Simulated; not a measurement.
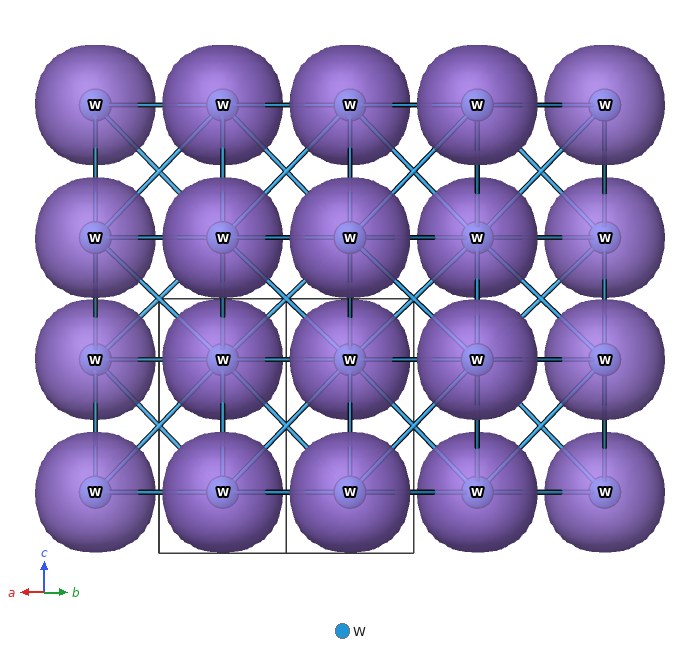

*W. Isosurface of the valence pseudo-density at 0.8 e/Å³ (purple), seen along [110]. Sticks mark near contacts.*

Space group P4/nmm; a point of a scan over the structure, not its minimum; not relaxed (largest force 1.3 eV/Å); PAW files of the earlier set (soft_1).

Method: DFT LDA, scalar-relativistic, plane waves, PAW.

In a PAW calculation such maps are meaningful between the atoms, not at the nuclei.

Q: What does this surface tell about the bonding?

A: At this value the density breaks into separate islands; it holds about 65 % of the electrons treated as valence (semicore included). It bridges none of the near contacts. It is pinched off along the sampled W–W (2.75 Å), W–W (2.81 Å) and W–W (2.87 Å) contacts. On the grid the lowest density along these lines, outside the cores, is 0.41 e/Å³ (W–W, 2.75 Å), 0.37 e/Å³ (W–W, 2.81 Å) and 0.34 e/Å³ (W–W, 2.87 Å).

Q: Does the calculation give a band gap?

A: It has no gap at the Fermi level at this level of theory.

Run time: the LDA single point behind this (2 atoms in its input) took 7.3 s of wall time on 2 threads of Arm Neoverse V1, with a peak memory of 0.41 GiB. The host was shared with other jobs. The program was a development build.
